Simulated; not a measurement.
**CaO: geometry relaxation (part 1 of 3)**

The run: geometry relaxation of CaO (slab, 24 atoms in the cell). Method and program: DFT PBE, scalar-relativistic, plane waves, PAW, no spin polarisation.

The structure derives from an entry of the Crystallography Open Database. The input holds or restrains some coordinates. It belongs to a series of runs on one base structure; here: clean slab, lower planes held.

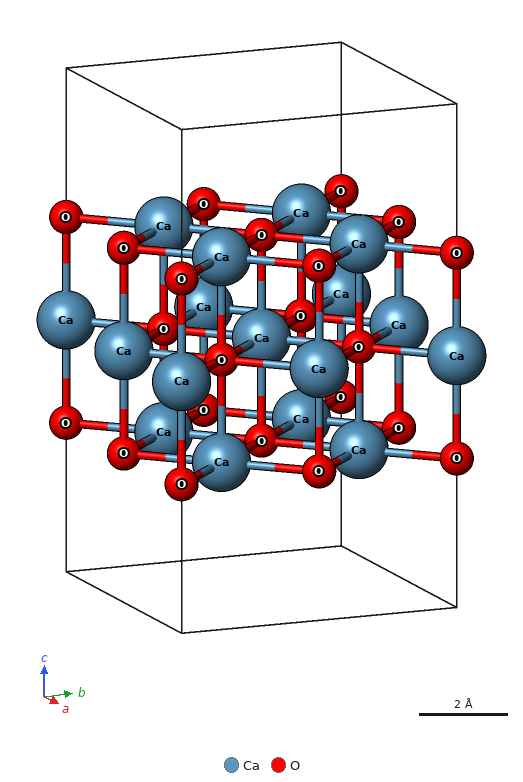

**Figure 1.** The input geometry (ball-and-stick view of the cell of the calculation, with the vacuum cut short, seen slightly off an axis). An atom can appear more than once, as a periodic image.

### Input file
```yaml
crystal:
  lattice:
    - [6.8319513296, 0.0, 0.0]
    - [0.0, 6.8319513296, 0.0]
    - [0.0, 0.0, 20.8309191139]
  atoms:
    - { symbol: Ca, position: [0.25, 0.25, 0.3840445041] }
    - { symbol: Ca, position: [0.25, 0.75, 0.3840445041] }
    - { symbol: Ca, position: [0.75, 0.25, 0.3840445041] }
    - { symbol: Ca, position: [0.75, 0.75, 0.3840445041] }
    - { symbol: O, position: [0.5, 0.5, 0.3840445041] }
    - { symbol: O, position: [0.5, 0.0, 0.3840445041] }
    - { symbol: O, position: [0.0, 0.5, 0.3840445041] }
    - { symbol: O, position: [0.0, 0.0, 0.3840445041] }
    - { symbol: Ca, position: [0.5, 0.5, 0.5] }
    - { symbol: Ca, position: [0.5, 0.0, 0.5] }
    - { symbol: Ca, position: [0.0, 0.5, 0.5] }
    - { symbol: Ca, position: [0.0, 0.0, 0.5] }
    - { symbol: O, position: [0.75, 0.75, 0.5] }
    - { symbol: O, position: [0.75, 0.25, 0.5] }
    - { symbol: O, position: [0.25, 0.75, 0.5] }
    - { symbol: O, position: [0.25, 0.25, 0.5] }
    - { symbol: Ca, position: [0.75, 0.75, 0.6159554959] }
    - { symbol: Ca, position: [0.75, 0.25, 0.6159554959] }
    - { symbol: Ca, position: [0.25, 0.75, 0.6159554959] }
    - { symbol: Ca, position: [0.25, 0.25, 0.6159554959] }
    - { symbol: O, position: [0.0, 0.0, 0.6159554959] }
    - { symbol: O, position: [0.0, 0.5, 0.6159554959] }
    - { symbol: O, position: [0.5, 0.0, 0.6159554959] }
    - { symbol: O, position: [0.5, 0.5, 0.6159554959] }
basis:
  ecutwfc: 420
kpoints:
  mp_grid: { grid: [2, 2, 1] }
hamiltonian:
  xc: pbe
scf:
  occupations: { method: gaussian, width: 0.05 }
output:
  forces: true
  eigenvalues: true
  write_density: true
  write_potential: true
  elf: true
  volumetric_format: npy
relax:
  adjacent_minimum: "off"
  f_tol: 0.03
  max_steps: 70
  constraints: [{ sites: [0, 1, 2, 3, 4, 5, 6, 7] }]
efield:
  axis: 3
  dipole_correction: true
  ramp_width: 0.04
```

Hardware: 4 threads of Intel Xeon (Sapphire Rapids), 16 GiB of memory available, shared host.

Launch command:
```bash
dft run input.yaml --threads 4 --pin off --max-ram 12288MiB --backend cpu --events-out ev --progress --plain --runs-dir out
```

### What the program printed
```
Engine: dft, x86_64-unknown-linux-gnu
Pseudopotentials: kind: paw
Pseudopotential: Ca, paw, valence charge 10, recommended cutoff 420 eV (normal), Ca.paw
Pseudopotential: O, paw, valence charge 6, recommended cutoff 420 eV (normal), O.paw
Functional definition: PBE
  parameter kappa = 0.804
  parameter beta = 0.06672455060314922
  exchange = pbe_x(kappa = kappa, mu = beta*pi^2/3)
  correlation = pbe_c(beta = beta)
Crystal: 24 atoms, lattice volume = 972.295 Å³
Basis set: ecut = 420 eV, 19049 PW (Γ), exchange–correlation on 96×96×288 points (8 copies of the dense FFT grid, shifted against one another)
Bands: 120, of which v1, the nominal top of the filled ones, is band 96 counted from 1 (95 counted from 0)
Symmetry: 32 space group operations
k-points: 3 of 4
Non-local potential: Ca, projectors of the file, l = 0: 3, l = 1: 2, l = 2: 2
Non-local potential: O, projectors of the file, l = 0: 2, l = 1: 2, l = 2: 1
PAW form: soft (Blöchl's): semilocal exchange-correlation on the pseudo side does not see the compensation charge
PAW one-centre angular grid: Ca, 110 points (default); XC on 64 Gauss nodes
PAW one-centre angular grid: O, 110 points (default); XC on 64 Gauss nodes
Initial density: superposition of atomic densities (neutral atoms: chi_scale 0, normalization atom), corrected by the library's trained network
Initial wavefunctions: pseudopotential atomic-orbital guess
Functional: x = pbe(κ = 0.804, μ = 0.2195149727645171), c = pbe(β = 0.06672455060314922)
SCF iter   1: F=—  HF=-28648.819467 eV  |F-HF|=—  |Δ(HF+E_count)|=         —  Δρ=9.17e-4  dr2=7.93e-3  ethr=1.77e-3  p=0.000 e·Å  D=1.93e-14 V/Å  ΔV_dip=-0.00 eV  dr2_dipole=4.12e-9  V_vac-E_F(+/−)=2.65/2.65 eV  ⟨swp⟩=13.7  Hψ=1931  notcnv=0  defer=16
efield: sawtooth ramp at fractional position 0.9800 (placed from the atoms, in the widest stretch of the axis that holds none; the zero of the levels goes with the place), width 0.0400; the density the first Hamiltonian is built on has a dipole p = 0.000 e·Å; the dipole correction subtracts the counter field D = 1.93e-14 V/Å, which shifts the + side's vacuum level by -0.00 eV against the − side's; the planar-averaged density in the ramp window peaks in size at 1.4e-5 e/Å³
preconditioner: auto → Resta (q_TF=auto, 2.082 Å⁻¹)  ε∞=1.9  [insulator: Δε(μ)=2.777 eV  Ē_g=16.135 eV  σ=0.050 eV  W_gap=1.00  n_scr=160 (ndim 8)  ℏωp=15.4 eV  f_vac=0.606  D(μ)=0.00/eV (n_scr^D=0)  ε∞_Penn≈1.9  vacuum switching on, ρ_ref=1.9e-2 e/Å³]
SCF iter   2: F=—  HF=-28648.831150 eV  |F-HF|=—  |Δ(HF+E_count)|=   1.17e-2  Δρ=7.59e-4  dr2=4.33e-3  ethr=4.13e-6  p=0.000 e·Å  D=1.07e-5 V/Å  ΔV_dip=-0.00 eV  dr2_dipole=5.39e-9  V_vac-E_F(+/−)=2.66/2.66 eV  ⟨swp⟩=3.0  Hψ=829  notcnv=0  defer=45
SCF iter   3: F=—  HF=-28648.831536 eV  |F-HF|=—  |Δ(HF+E_count)|=   3.86e-4  Δρ=2.37e-4  dr2=3.37e-4  ethr=2.25e-6  p=0.000 e·Å  D=3.65e-6 V/Å  ΔV_dip=-0.00 eV  dr2_dipole=5.02e-10  V_vac-E_F(+/−)=2.66/2.66 eV  ⟨swp⟩=2.0  Hψ=446  notcnv=0  defer=45
SCF iter   4: F=—  HF=-28648.832941 eV  |F-HF|=—  |Δ(HF+E_count)|=   1.40e-3  Δρ=7.49e-5  dr2=4.74e-5  ethr=1.75e-7  p=-0.000 e·Å  D=-4.94e-6 V/Å  ΔV_dip=0.00 eV  dr2_dipole=1.13e-9  V_vac-E_F(+/−)=2.66/2.66 eV  ⟨swp⟩=2.0  Hψ=437  notcnv=0  defer=45
iter 5 did not close the SCF: its close was put off for the readings that it lacked (scf_convergence_deferred on its scf_iter line)
SCF iter   5: F=-28648.832996 eV  HF=-28648.833001 eV  |F-HF|=5.70e-6  |Δ(HF+E_count)|=   6.08e-5  Δρ=3.32e-5  dr2=9.26e-6  ethr=2.47e-8  p=0.000 e·Å  D=2.22e-6 V/Å  ΔV_dip=-0.00 eV  dr2_dipole=2.28e-10  V_vac-E_F(+/−)=2.66/2.66 eV  ⟨swp⟩=2.0  Hψ=489  notcnv=0  defer=45
SCF iter   6: F=-28648.833000 eV  HF=-28648.833001 eV  |F-HF|=4.54e-7  |Δ(HF+E_count)|=   6.63e-7  Δρ=1.62e-5  dr2=2.19e-6  ethr=4.82e-9  p=-0.000 e·Å  D=-1.69e-7 V/Å  ΔV_dip=0.00 eV  dr2_dipole=4.54e-13  V_vac-E_F(+/−)=2.66/2.66 eV  ⟨swp⟩=37.7  Hψ=3754  notcnv=0
SCF 1 converged in 6 iterations: F = -28648.833000 eV  dr2 = 2.19e-6
  greatest PAW one-centre occupation: 0.995 electrons in one spin orbital (limit 2), on the Ca atom at site 11 (counted from 0), in its partial waves of l = 0
relax step   1: F+E_penalty+E_count = -28648.83300028 eV  Δ(F+E_penalty+E_count) = +0.000e0 eV  max|allowed force component| = 1.887e-1 eV/Å  Δτ_max = 0.0000 Å  (6 SCF iters, dr2 threshold 2.25e-5 eV, accepted)
Initial density: handed on by an earlier stage of this run
Initial wavefunctions: those handed on with the density
iter 1 solved again at ethr=1.29e-4 eV; its pass at ethr=3.10e-3 eV (dr2=2.48e-1 eV) is discarded
SCF iter   1: F=—  HF=-28648.942786 eV  |F-HF|=—  |Δ(HF+E_count)|=         —  Δρ=3.26e-3  dr2=2.56e-1  ethr=1.29e-4  p=-0.000 e·Å  D=-1.50e-6 V/Å  ΔV_dip=0.00 eV  dr2_dipole=1.05e-2  V_vac-E_F(+/−)=2.64/2.64 eV  ⟨swp⟩=1.0  Hψ=1130  notcnv=0  defer=51
efield: sawtooth ramp at fractional position 0.9800 (handed on by an earlier solve), width 0.0400; the density the first Hamiltonian is built on has a dipole p = -0.000 e·Å; the dipole correction subtracts the counter field D = -1.50e-6 V/Å, which shifts the + side's vacuum level by +0.00 eV against the − side's; the planar-averaged density in the ramp window peaks in size at 3.9e-6 e/Å³
preconditioner: auto → Resta (q_TF=auto, 2.082 Å⁻¹)  ε∞=1.9  [insulator: Δε(μ)=2.945 eV  Ē_g=16.137 eV  σ=0.050 eV  W_gap=1.00  n_scr=160 (ndim 8)  ℏωp=15.4 eV  f_vac=0.611  D(μ)=0.00/eV (n_scr^D=0)  ε∞_Penn≈1.9  vacuum switching on, ρ_ref=1.9e-2 e/Å³]
SCF iter   2: F=—  HF=-28648.876416 eV  |F-HF|=—  |Δ(HF+E_count)|=   6.64e-2  Δρ=1.37e-3  dr2=2.06e-2  ethr=1.29e-4  p=0.086 e·Å  D=1.59e-2 V/Å  ΔV_dip=-0.33 eV  dr2_dipole=5.10e-4  V_vac-E_F(+/−)=2.39/2.72 eV  ⟨swp⟩=4.0  Hψ=736  notcnv=0  defer=46
SCF iter   3: F=—  HF=-28648.872782 eV  |F-HF|=—  |Δ(HF+E_count)|=   3.63e-3  Δρ=8.14e-4  dr2=6.24e-3  ethr=1.07e-5  p=0.051 e·Å  D=9.53e-3 V/Å  ΔV_dip=-0.20 eV  dr2_dipole=2.23e-6  V_vac-E_F(+/−)=2.51/2.71 eV  ⟨swp⟩=2.0  Hψ=500  notcnv=0  defer=46
SCF iter   4: F=—  HF=-28648.872103 eV  |F-HF|=—  |Δ(HF+E_count)|=   6.79e-4  Δρ=4.50e-4  dr2=1.74e-3  ethr=3.25e-6  p=0.046 e·Å  D=8.62e-3 V/Å  ΔV_dip=-0.18 eV  dr2_dipole=7.86e-7  V_vac-E_F(+/−)=2.53/2.71 eV  ⟨swp⟩=2.0  Hψ=455  notcnv=0  defer=46
SCF iter   5: F=—  HF=-28648.871998 eV  |F-HF|=—  |Δ(HF+E_count)|=   1.05e-4  Δρ=9.45e-5  dr2=5.95e-5  ethr=9.07e-7  p=0.043 e·Å  D=8.03e-3 V/Å  ΔV_dip=-0.17 eV  dr2_dipole=4.29e-6  V_vac-E_F(+/−)=2.55/2.72 eV  ⟨swp⟩=2.0  Hψ=494  notcnv=0  defer=49
SCF iter   6: F=—  HF=-28648.872020 eV  |F-HF|=—  |Δ(HF+E_count)|=   2.23e-5  Δρ=3.39e-5  dr2=1.09e-5  ethr=3.10e-8  p=0.040 e·Å  D=7.42e-3 V/Å  ΔV_dip=-0.15 eV  dr2_dipole=2.62e-7  V_vac-E_F(+/−)=2.56/2.71 eV  ⟨swp⟩=3.0  Hψ=563  notcnv=0  defer=49
SCF iter   7: F=-28648.872022 eV  HF=-28648.872022 eV  |F-HF|=2.52e-7  |Δ(HF+E_count)|=   2.01e-6  Δρ=1.64e-5  dr2=1.56e-6  ethr=1.16e-9  p=0.040 e·Å  D=7.43e-3 V/Å  ΔV_dip=-0.15 eV  dr2_dipole=1.53e-8  V_vac-E_F(+/−)=2.56/2.72 eV  ⟨swp⟩=27.7  Hψ=3971  notcnv=0
SCF 2 converged in 7 iterations: F = -28648.872022 eV  dr2 = 1.56e-6
relax step   2: F+E_penalty+E_count = -28648.87202206 eV  Δ(F+E_penalty+E_count) = -3.902e-2 eV  max|allowed force component| = 1.344e-1 eV/Å  Δτ_max = 0.0831 Å  (7 SCF iters, dr2 threshold 2.22e-6 eV, accepted)
SCF iter   1: F=—  HF=-28648.878463 eV  |F-HF|=—  |Δ(HF+E_count)|=         —  Δρ=1.08e-3  dr2=1.46e-2  ethr=1.98e-4  p=0.040 e·Å  D=7.43e-3 V/Å  ΔV_dip=-0.15 eV  dr2_dipole=1.76e-4  V_vac-E_F(+/−)=2.52/2.67 eV  ⟨swp⟩=4.0  Hψ=647  notcnv=0  defer=49
efield: sawtooth ramp at fractional position 0.9800 (handed on by an earlier solve), width 0.0400; the density the first Hamiltonian is built on has a dipole p = 0.040 e·Å; the dipole correction subtracts the counter field D = 7.43e-3 V/Å, which shifts the + side's vacuum level by -0.15 eV against the − side's; the planar-averaged density in the ramp window peaks in size at 3.9e-6 e/Å³
preconditioner: auto → Resta (q_TF=auto, 2.082 Å⁻¹)  ε∞=1.9  [insulator: Δε(μ)=2.894 eV  Ē_g=16.090 eV  σ=0.050 eV  W_gap=1.00  n_scr=160 (ndim 8)  ℏωp=15.4 eV  f_vac=0.612  D(μ)=0.00/eV (n_scr^D=0)  ε∞_Penn≈1.9  vacuum switching on, ρ_ref=1.9e-2 e/Å³]
SCF iter   2: F=—  HF=-28648.876621 eV  |F-HF|=—  |Δ(HF+E_count)|=   1.84e-3  Δρ=5.10e-4  dr2=2.61e-3  ethr=7.63e-6  p=0.046 e·Å  D=8.57e-3 V/Å  ΔV_dip=-0.18 eV  dr2_dipole=1.11e-4  V_vac-E_F(+/−)=2.53/2.71 eV  ⟨swp⟩=2.3  Hψ=597  notcnv=0  defer=49
SCF iter   3: F=—  HF=-28648.876364 eV  |F-HF|=—  |Δ(HF+E_count)|=   2.57e-4  Δρ=3.13e-4  dr2=9.19e-4  ethr=1.36e-6  p=0.022 e·Å  D=4.18e-3 V/Å  ΔV_dip=-0.09 eV  dr2_dipole=1.08e-5  V_vac-E_F(+/−)=2.61/2.69 eV  ⟨swp⟩=2.0  Hψ=461  notcnv=0  defer=49
SCF iter   4: F=—  HF=-28648.875941 eV  |F-HF|=—  |Δ(HF+E_count)|=   4.23e-4  Δρ=1.44e-4  dr2=1.75e-4  ethr=4.78e-7  p=0.021 e·Å  D=4.00e-3 V/Å  ΔV_dip=-0.08 eV  dr2_dipole=2.87e-7  V_vac-E_F(+/−)=2.61/2.70 eV  ⟨swp⟩=2.0  Hψ=472  notcnv=0  defer=49
SCF iter   5: F=—  HF=-28648.875915 eV  |F-HF|=—  |Δ(HF+E_count)|=   2.61e-5  Δρ=2.78e-5  dr2=4.20e-6  ethr=9.11e-8  p=0.021 e·Å  D=3.92e-3 V/Å  ΔV_dip=-0.08 eV  dr2_dipole=1.36e-7  V_vac-E_F(+/−)=2.62/2.70 eV  ⟨swp⟩=2.0  Hψ=445  notcnv=0  defer=49
SCF iter   6: F=-28648.875917 eV  HF=-28648.875918 eV  |F-HF|=2.14e-7  |Δ(HF+E_count)|=   2.71e-6  Δρ=1.08e-5  dr2=1.07e-6  ethr=5.88e-10  p=0.021 e·Å  D=3.83e-3 V/Å  ΔV_dip=-0.08 eV  dr2_dipole=2.04e-8  V_vac-E_F(+/−)=2.62/2.70 eV  ⟨swp⟩=25.0  Hψ=3333  notcnv=0
SCF 3 converged in 6 iterations: F = -28648.875917 eV  dr2 = 1.07e-6
  Residual-converged pass: ⟨swp⟩=1.3  Hψ=373  notcnv=0  max |occ|·‖R‖ = 7.0e-9 eV (tolerance 1.0e-8 eV)  dr2=1.07e-6  dr2_onsite=3.50e-8  max |Δocc| = 0.0e0
relax step   3: F+E_penalty+E_count = -28648.87591738 eV  Δ(F+E_penalty+E_count) = -3.895e-3 eV  max|allowed force component| = 7.131e-2 eV/Å  Δτ_max = 0.0364 Å  (6 SCF iters, dr2 threshold 1.13e-6 eV, accepted)
```
